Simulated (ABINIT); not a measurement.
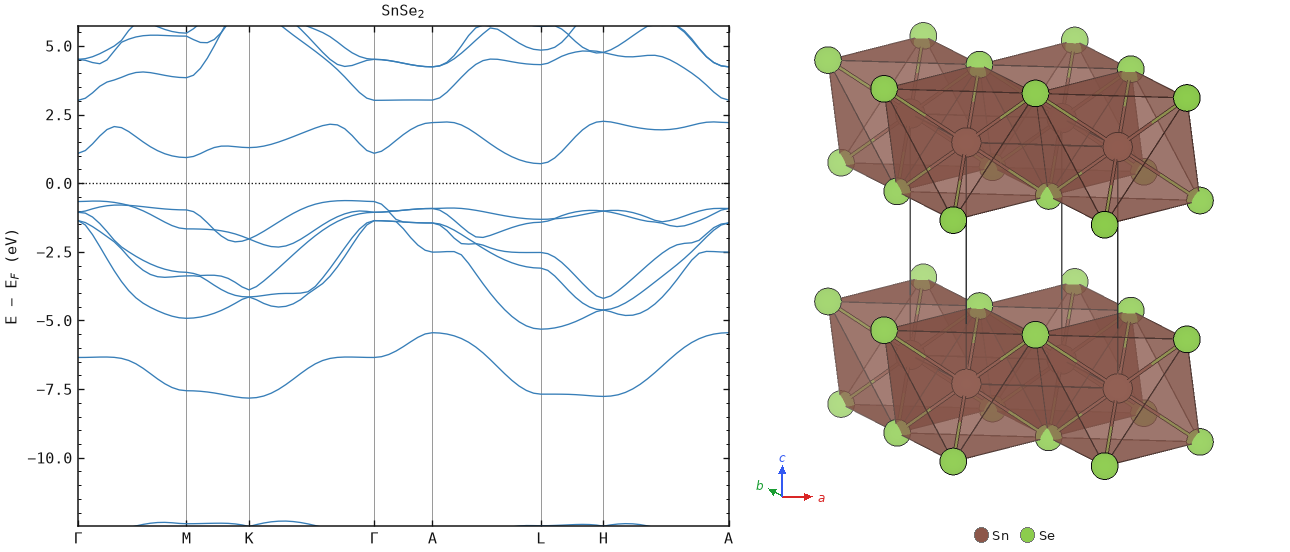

Band structure, beside the structure. Energies are counted from the Fermi level. The path runs straight from each named point to the next.

Structure: CdI2-type SnSe$_{2}$, space group P-3m1 (No. 164), 3 atoms in the cell; a = 3.811 Å, c = 6.136 Å (hexagonal axes).

Level of theory: TB-mBJ, JTH PAW LDA v2.0, no spin polarisation, no spin-orbit coupling, 6×6×4 k mesh, 707 eV cutoff; code ABINIT 10.8.3 (patched build).

Is there a gap? Give its size, its kind and where the band edges lie.

Answer. The bands leave a gap. The gap along this path is 1.34 eV and indirect, from the valence-band top between K and Γ to the conduction-band bottom at L; the smallest direct gap is 1.76 eV, at Γ. At Γ the top valence band lies only 0.04 eV lower.

What are the direct gaps at Γ, L and M?

Answer. The direct gaps are 1.76 eV at Γ, 2.03 eV at L and 1.91 eV at M.

The constant c of TB-mBJ comes from the pseudo density here, which moves gaps by up to 0.3 eV between sets of potentials. The PAW data sets were made with another functional. Spin-orbit coupling is left out, which matters for Sn and Se.

Time and hardware: the TB-mBJ band structure behind this (3 atoms in its input) took 14 min of wall time on one thread of Intel Xeon Platinum 8488C (Sapphire Rapids). Command: `abinit run.abi > log 2>&1`. The host was shared with other jobs, which can slow a run.
